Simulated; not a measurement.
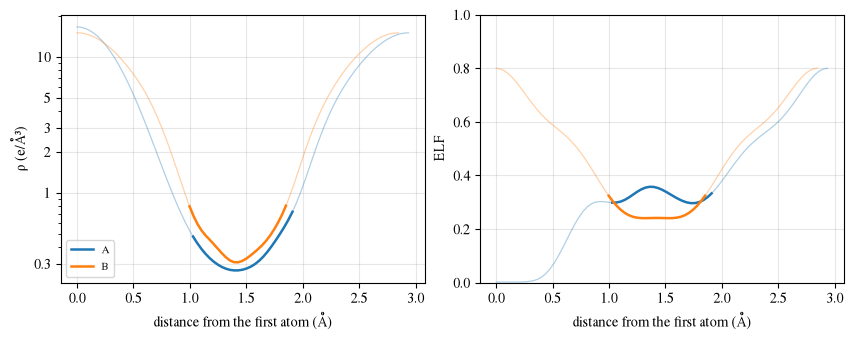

SnAu. Valence charge density (pseudo) and ELF along straight lines between neighbouring atoms. Thin, pale parts lie inside the atomic spheres.

Space group P6₃/mmc; changed on purpose from its base cell (volume × 1.06, shape and atoms relaxed); computed pressure about −4 GPa in this cell.

The calculation used DFT r2SCAN, scalar-relativistic, plane waves, PAW.

In a PAW calculation such maps are meaningful between the atoms, not at the nuclei.

### Which curve belongs to which contact (Au–Au and Sn–Au)? The first atom named is at distance zero.

Curve A: Sn–Au (2.94 Å): the density is about 0.27 e/Å³ at the midpoint; the ELF is about 0.35 at the midpoint (no shared electron pair shows on this line). Curve B: Au–Au (2.85 Å): the density is about 0.31 e/Å³ at the midpoint; the ELF is about 0.25 at the midpoint: no localised pair shows between them.

Run time: a run of the r2SCAN fixed-volume relaxation behind this (4 atoms in its input) took 2.8 min of wall time on one thread of Arm Neoverse V1, with a peak memory of 0.83 GiB. The host was shared, so the time is rough. The program was a development build.
